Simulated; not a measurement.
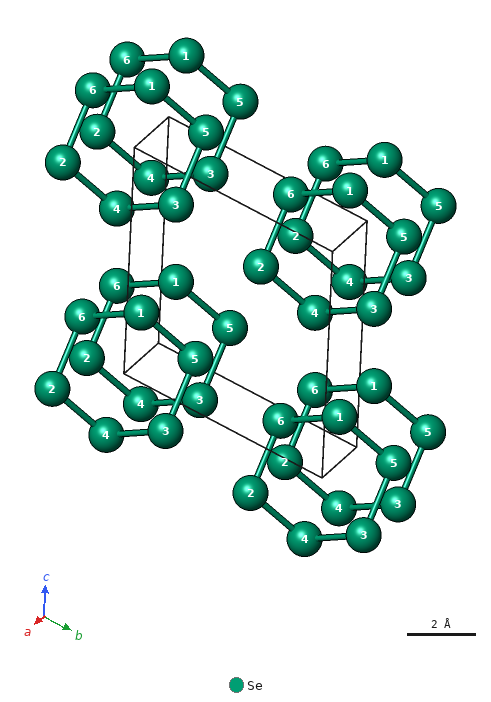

Fig. 1: The input geometry (ball-and-stick view of the cell of the calculation, set on other vectors, seen slightly off an axis; atoms are numbered from 1 in the order of the input). Near neighbours in the crystal (not all of them lie inside the picture): Se has 2 Se at 2.34 to 2.39 Å.

## Run report: Se, band-structure calculation

Se (P-1, 6 atoms in the cell), computed with DFT, PBE, all-electron LAPW, scalar-relativistic, no spin polarisation.

The structure derives from an entry of the Crystallography Open Database. It belongs to a series of runs on one base structure; here: equal xy, yz and zx shear strains of +2 %. Figures and captions count atoms from 1; the log counts them from 0 in places.

Input:
```yaml
crystal:
  lattice:
    - [5.7285624299, 3.3515000981, 1.5659392666]
    - [-5.6334372939, 3.2378801009, 1.4523192694]
    - [-0.050835236, -6.5450902991, 1.410731464]
  atoms:
    - { symbol: Se, position: [0.28066, 0.16251, 0.91818] }
    - { symbol: Se, position: [0.91818, 0.28066, 0.16251] }
    - { symbol: Se, position: [0.16251, 0.91818, 0.28066] }
    - { symbol: Se, position: [0.71934, 0.83749, 0.08182] }
    - { symbol: Se, position: [0.08182, 0.71934, 0.83749] }
    - { symbol: Se, position: [0.83749, 0.08182, 0.71934] }
kpoints:
  mp_grid: { grid: [6, 6, 6] }
  band_path:
    path:
      - [0.0, 0.0, 0.0]
      - [-0.5, 0.0, 0.0]
      - [-0.5, 0.0, 0.5]
      - [0.0, 0.0, 0.0]
      - [-0.5, 0.5, 0.0]
      - [0.5, 0.5, -0.5]
      - [0.0, 0.0, 0.0]
      - [0.0, 0.5, -0.5]
      - [0.0, 0.5, 0.0]
    npoints: 5
scf:
  occupations: { method: fermi_dirac, width: 0.01 }
hamiltonian:
  xc: pbe
  pseudopotentials: { kind: all_electron, lapw: { basis_error: 0.001 } }
output:
  forces: true
  stress: true
  eigenvalues: true
```

Hardware: 2 threads of Intel Xeon (Granite Rapids), 64 GiB of memory available, shared host.

Launch command:
```bash
dft run input.yaml --threads 2 --pin off --max-ram 6144MiB --backend cpu --events-out ev --progress --plain --runs-dir out
```

The program's output:
```
LAPW: plane waves up to 9.427 Å⁻¹, error target 1.0e-3 eV per atom; small_component_spin mean_spin; Se in spheres of 1.170 Å, 24 of its electrons in bands, Dirac shells [] (how accurate: hamiltonian.pseudopotentials.lapw.basis_error, Limitations)
Engine: dft, x86_64-unknown-linux-gnu
Pseudopotentials: kind: all_electron
Pseudopotential: Se, LAPW, valence charge 24, lapw/all_electron/scalar/gaussian/Se, Koelling and Harmon's equation, gaussian nucleus
Functional definition: PBE
  parameter kappa = 0.804
  parameter beta = 0.06672455060314922
  exchange = pbe_x(kappa = kappa, mu = beta*pi^2/3)
  correlation = pbe_c(beta = beta)
Crystal: 6 atoms, lattice volume = 165.004 Å³
Basis set: ecut = 338.60264199241857 eV, 2329 PW (Γ), FFT grids on a1+a2+a3, a2, a3, exchange–correlation at level 2
Bands: 87, of which v1, the nominal top of the filled ones, is band 72 counted from 1 (71 counted from 0)
Symmetry: 2 space group operations
Space group: P-1 (ITA 2), of the structure as read, at distance tolerance 5.5e-5 Å
k-points: 112 of 216
Non-local potential: Se, projectors of the file, none
Initial density: superposition of atomic densities (chi_scale 0.1, normalization cell)
Initial wavefunctions: plane waves of lowest kinetic energy (no species holds an atomic orbital)
Functional: x = pbe(κ = 0.804, μ = 0.2195149727645171), c = pbe(β = 0.06672455060314922)
iter 1 solved again at ethr=4.60e-4 eV; its pass at ethr=1.00e-1 eV (dr2=6.62e-1 eV) is discarded
SCF iter   1: F=—  HF=-396753.879976 eV  |F-HF|=—  |Δ(HF+E_count)|=         —  Δρ=2.26e-2  dr2=6.60e-1  ethr=4.60e-4  ⟨swp⟩=2.1  Hψ=60420  notcnv=0
preconditioner: auto → Resta (q_TF=auto, 2.667 Å⁻¹)  ε∞=3.1  [insulator: Δε(μ)=1.299 eV  Ē_g=12.038 eV  σ=0.010 eV  W_gap=1.00  n_scr=44 (ndim 8)  ℏωp=17.3 eV  f_vac=0.199  D(μ)=0.00/eV (n_scr^D=0)  ε∞_Penn≈3.1]
SCF iter   2: F=—  HF=-396753.711314 eV  |F-HF|=—  |Δ(HF+E_count)|=   1.69e-1  Δρ=1.27e-2  dr2=2.27e-1  ethr=4.58e-4  ⟨swp⟩=2.1  Hψ=28232  notcnv=0
iter 3 solved again at ethr=4.13e-6 eV; its pass at ethr=1.58e-4 eV (dr2=5.94e-3 eV) is discarded
SCF iter   3: F=—  HF=-396753.664499 eV  |F-HF|=—  |Δ(HF+E_count)|=   4.68e-2  Δρ=1.83e-3  dr2=5.92e-3  ethr=4.13e-6  ⟨swp⟩=2.0  Hψ=49292  notcnv=0
SCF iter   4: F=—  HF=-396753.671795 eV  |F-HF|=—  |Δ(HF+E_count)|=         —  Δρ=6.26e-4  dr2=9.00e-4  ethr=4.11e-6  ⟨swp⟩=2.0  Hψ=28224  notcnv=0
the basis was enlarged: its passes take 1.1 MiB over the memory plan, 2 of 2 planned eigensolver slots
SCF iter   5: F=—  HF=-396753.671559 eV  |F-HF|=—  |Δ(HF+E_count)|=   2.37e-4  Δρ=2.00e-4  dr2=8.40e-5  ethr=6.25e-7  ⟨swp⟩=3.0  Hψ=29557  notcnv=0
SCF iter   6: F=—  HF=-396753.671615 eV  |F-HF|=—  |Δ(HF+E_count)|=   5.60e-5  Δρ=8.24e-5  dr2=1.44e-5  ethr=5.83e-8  ⟨swp⟩=3.0  Hψ=27957  notcnv=0
SCF iter   7: F=—  HF=-396753.671622 eV  |F-HF|=—  |Δ(HF+E_count)|=   7.52e-6  Δρ=4.35e-5  dr2=4.02e-6  ethr=9.97e-9  ⟨swp⟩=3.0  Hψ=27877  notcnv=0
SCF iter   8: F=—  HF=-396753.671629 eV  |F-HF|=—  |Δ(HF+E_count)|=   6.23e-6  Δρ=1.89e-5  dr2=1.12e-6  ethr=2.79e-9  ⟨swp⟩=3.0  Hψ=28153  notcnv=0
SCF iter   9: F=-396753.671629 eV  HF=-396753.671629 eV  |F-HF|=1.21e-7  |Δ(HF+E_count)|=   2.50e-7  Δρ=5.42e-6  dr2=7.78e-8  ethr=7.77e-10  ⟨swp⟩=3.0  Hψ=27936  notcnv=0
SCF 1 converged in 9 iterations: F = -396753.671629 eV  dr2 = 7.78e-8
NSCF: frozen V_eff on 41 k-points
SCF converged after 9 iterations
Free energy (F): -396753.671629 eV
Harris-Foulkes:  -396753.671629 eV  (|F-HF|=1.21e-7)
Internal energy: -396753.671629 eV  (E = F + TS)
E sigma→0 (E₀):  -396753.671629 eV
Fermi energy:    7.634433 eV
--- Per-component energies (eV) ---
  E_band       = -9895.094899
  E_kinetic    = 406164.088814
  E_xc         = -14371.153392
  E_electrostatic = -788546.607051  (all electrons and nuclei)
  E_smearing   = -0.000000  (= −TS)
  E_closure    = 0.000000  (closes the sum)
  E_atoms      = -396733.032044  (free atoms, spherical and without spin; not in F)
  Σ components = -396753.671629   (vs F -396753.671629, Δ=0.00e0)
  Basis errors (estimates in eV, not in F): energy 5.3e-4 per atom: plane waves 4.9e-4 (2.8e-4 summed), levels above the bands 0.0e0, relativity 7.0e-8, radial functions 4.0e-5, core shells 1.3e-9; eigenvalues (radial functions only) 5.3e-7; not estimated: angular momenta, meshes, grids; target (lapw.basis_error) 1.0e-3; muffin-tin radii Se 1.170 Å
--- Forces (eV/Å), atoms counted from 1 ---
  atom   1  Se    -0.16235486     0.33829622     0.23854454
  atom   2  Se    -0.50894117     0.00146874     0.37366330
  atom   3  Se    -0.00181970    -0.47544325     0.24454951
  atom   4  Se     0.16235486    -0.33829622    -0.23854454
  atom   5  Se     0.50894117    -0.00146874    -0.37366330
  atom   6  Se     0.00181970     0.47544325    -0.24454951
  max |Σ_I F_I| component: 8.33e-17 eV/Å
--- Stress (GPa, compression-positive) ---
        2.295049      -0.737145      -0.907443
       -0.737145       3.454935      -0.285429
       -0.907443      -0.285429       2.469076
  P = ⅓ Tr σ = 2.7397 GPa (27.397 kbar)
--- Band table (eV; the first three rows and the last of 112) ---
  k-point 0: bands = ["-201.1985", "-201.1985", "-201.1595", "-201.1595", "-201.1544", "-201.1544", "-140.7798", "-140.7798", "-140.7402", "-140.7401", "-140.7354", "-140.7353", "-140.7212", "-140.7212", "-140.6866", "-140.6866", "-140.6820", "-140.6820", "-140.4929", "-140.4929", "-140.4499", "-140.4499", "-140.4435", "-140.4435", "-41.0521", "-41.0409", "-41.0161", "-41.0118", "-40.9991", "-40.9803", "-40.9707", "-40.9638", "-40.9625", "-40.9569", "-40.9471", "-40.9224", "-40.8283", "-40.8282", "-40.7884", "-40.7866", "-40.7851", "-40.7831", "-40.7784", "-40.7779", "-40.7452", "-40.7452", "-40.7439", "-40.7396", "-40.7390", "-40.7387", "-40.7007", "-40.6978", "-40.6837", "-40.6822", "-8.7166", "-7.0966", "-6.8813", "-4.8212", "-4.6836", "-3.0792", "1.4614", "2.1329", "2.6600", "2.7143", "4.3110", "4.4160", "4.9250", "5.7797", "6.2581", "6.3062", "6.3427", "6.4157", "8.6712", "8.9608", "9.5670", "9.8526", "9.9733", "10.0676", "13.3340", "13.6026", "13.6570", "13.9945", "14.0482", "14.4264", "14.7756", "16.3223", "16.5818"]
  k-point 1: bands = ["-201.1985", "-201.1985", "-201.1595", "-201.1595", "-201.1544", "-201.1544", "-140.7798", "-140.7798", "-140.7402", "-140.7401", "-140.7354", "-140.7353", "-140.7212", "-140.7212", "-140.6866", "-140.6866", "-140.6820", "-140.6820", "-140.4929", "-140.4929", "-140.4499", "-140.4499", "-140.4435", "-140.4435", "-41.0522", "-41.0407", "-41.0161", "-41.0118", "-40.9991", "-40.9803", "-40.9707", "-40.9638", "-40.9625", "-40.9570", "-40.9472", "-40.9223", "-40.8283", "-40.8282", "-40.7884", "-40.7866", "-40.7851", "-40.7830", "-40.7784", "-40.7779", "-40.7452", "-40.7452", "-40.7439", "-40.7397", "-40.7389", "-40.7387", "-40.7006", "-40.6979", "-40.6837", "-40.6823", "-8.6412", "-7.1060", "-6.9342", "-4.8329", "-4.5873", "-3.1028", "1.5794", "2.0549", "2.4195", "2.5773", "4.0740", "4.3192", "4.5267", "5.9404", "6.1327", "6.2819", "6.5350", "6.7142", "8.5332", "8.8371", "9.3488", "9.9539", "10.0419", "10.4771", "13.2218", "13.6344", "13.8589", "14.0661", "14.4928", "14.8507", "15.7067", "15.9840", "16.4655"]
  k-point 2: bands = ["-201.1985", "-201.1985", "-201.1595", "-201.1595", "-201.1544", "-201.1544", "-140.7798", "-140.7798", "-140.7402", "-140.7401", "-140.7354", "-140.7353", "-140.7212", "-140.7212", "-140.6866", "-140.6866", "-140.6820", "-140.6820", "-140.4929", "-140.4929", "-140.4499", "-140.4499", "-140.4435", "-140.4435", "-41.0524", "-41.0404", "-41.0161", "-41.0117", "-40.9989", "-40.9804", "-40.9707", "-40.9638", "-40.9626", "-40.9572", "-40.9472", "-40.9222", "-40.8282", "-40.8282", "-40.7884", "-40.7865", "-40.7852", "-40.7830", "-40.7784", "-40.7780", "-40.7452", "-40.7452", "-40.7437", "-40.7398", "-40.7389", "-40.7387", "-40.7004", "-40.6980", "-40.6834", "-40.6826", "-8.4710", "-7.1329", "-7.0421", "-4.8545", "-4.3880", "-3.1926", "1.6178", "1.9269", "2.4453", "2.5104", "3.3102", "4.1270", "4.1492", "5.6114", "6.1262", "6.2844", "6.6047", "6.6643", "8.8255", "8.9003", "9.1895", "10.0617", "10.1438", "10.7179", "13.6084", "13.8168", "14.2724", "14.5935", "15.6047", "15.8359", "16.0641", "16.4720", "16.9042"]
  k-point 111: bands = ["-201.1985", "-201.1985", "-201.1595", "-201.1595", "-201.1544", "-201.1544", "-140.7798", "-140.7798", "-140.7402", "-140.7401", "-140.7354", "-140.7353", "-140.7212", "-140.7212", "-140.6866", "-140.6866", "-140.6820", "-140.6820", "-140.4929", "-140.4929", "-140.4499", "-140.4499", "-140.4435", "-140.4435", "-41.0522", "-41.0407", "-41.0160", "-41.0119", "-40.9990", "-40.9805", "-40.9707", "-40.9638", "-40.9625", "-40.9568", "-40.9472", "-40.9226", "-40.8283", "-40.8281", "-40.7884", "-40.7866", "-40.7851", "-40.7831", "-40.7786", "-40.7778", "-40.7452", "-40.7452", "-40.7442", "-40.7396", "-40.7388", "-40.7386", "-40.7001", "-40.6978", "-40.6835", "-40.6829", "-8.2205", "-7.3060", "-7.1369", "-4.8758", "-4.7476", "-2.5393", "1.7403", "2.0979", "2.1801", "3.0276", "3.4702", "3.5196", "3.7259", "5.5213", "5.5307", "5.7128", "5.8222", "7.0724", "8.4256", "8.5839", "8.9555", "10.6008", "11.2086", "11.4226", "13.9239", "14.1139", "14.6864", "15.7843", "16.3916", "16.7229", "16.7634", "16.8243", "16.8489"]
```

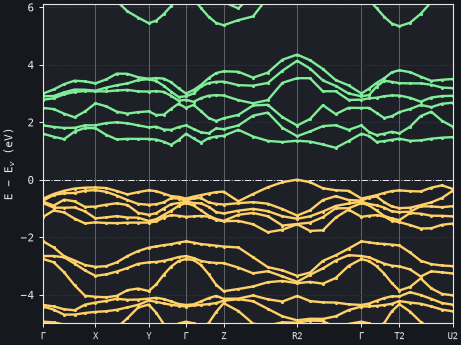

Fig. 2: Band structure along Γ–X–Y–Γ–Z–R2–Γ–T2–U2, with energies from the valence-band top. There is a gap of 1.11 eV on this path, indirect, from R2 to between R2 and Γ.

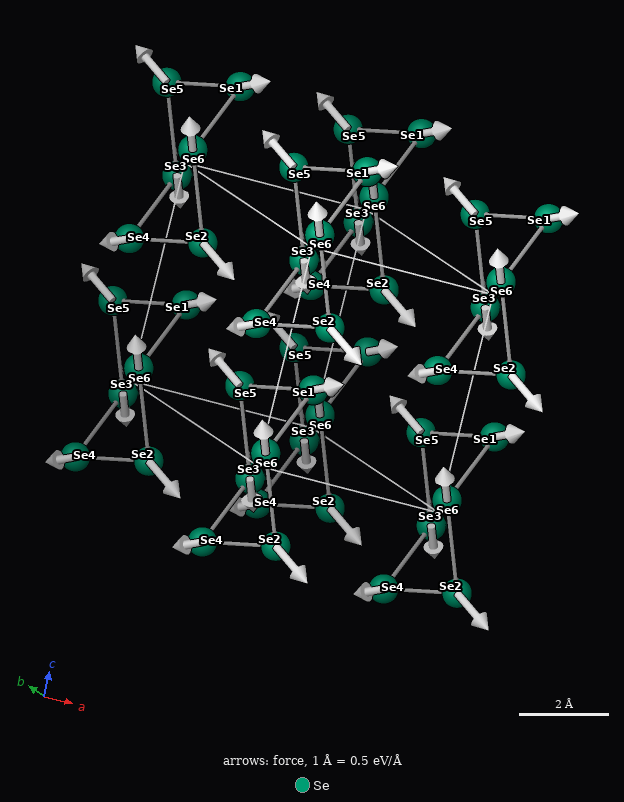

Fig. 3: Forces on the atoms as white arrows (ball-and-stick view of the cell of the calculation, set on other vectors, seen slightly off an axis; atoms are numbered from 1 in the order of the input). The largest act on Se2, Se5 (0.63 eV/Å); Se3, Se6 (0.53 eV/Å); Se1, Se4 (0.44 eV/Å). The geometry is not a stationary point of this energy.

Key numbers:

- outcome: converged
- space group (tolerance 0.01 Å): P-1 (2)
- electrons in bands: 144
- free energy: −396753.6716 eV
- Fermi energy: 7.634 eV
- gap on the k-point mesh: 1.13 eV
- pressure: 2.74 GPa
- largest force (length of the vector): 0.631 eV/Å
- wall time: 2.2 min (CPU time 4.4 min)
- peak memory: 2.1 GiB
